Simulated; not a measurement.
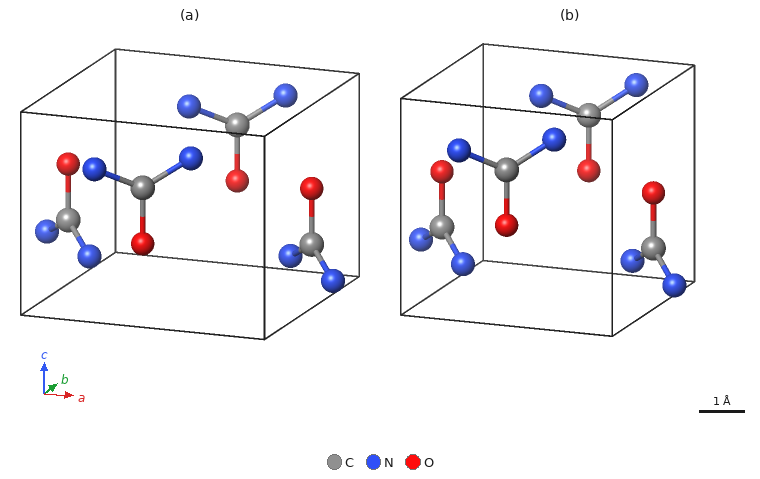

The structure of a crystal of CN2O (set up in P-42_1m) before (left) and after (right) a relaxation, at one scale.

Style: ball-and-stick. Shown: the cell of the calculation, slightly off an axis.

Computed with an electronic-structure code, DFT PBE+D3(BJ), scalar-relativistic, plane waves, PAW. (plane-wave cutoff 420 eV; k-point mesh 6 × 6 × 8; occupations gaussian; smearing width 0.02 eV; collinear spin; cell and atoms relaxed; force threshold 0.005 eV/Å; at most 80 steps)

**Summarise the run.**

The run was cut off at its time limit before the relaxation converged, so the last structure is only a point on the way. The energy falls by 18.7 meV per atom in 13 accepted moves (16 points after the start). The largest force component goes from 0.46 to 0.099 eV/Å. The pressure goes from −0.98 to 0.35 GPa. The line search rejected the trial steps at points 8, 10 of the run, counted from 0. The SCF was repeated once at an unchanged geometry on a basis and grid sized afresh for the cell, which shifted the energy by 2.8 meV per atom at most. The largest moves relative to the cell, 0.27 Å, are those of O atoms. Largest moves by element: O 0.27 Å, N 0.21 Å, C 0.17 Å. Cell: a = b 5.935 → 5.153 Å (−13.2 %), c 4.778 → 5.093 Å (+6.6 %). Volume −19.6 %. Near-neighbour distances that change, for instance: C–O 1.316 → 1.301 Å, C–N 1.323 → 1.317 Å. Bond angles that change, for instance: N–C–N 129.6° → 127.4°. The space group stays P-42_1m (No. 113). Cost: 17 min on 2 threads of Arm Neoverse N1 (shared host), peak memory 0.81 GiB.
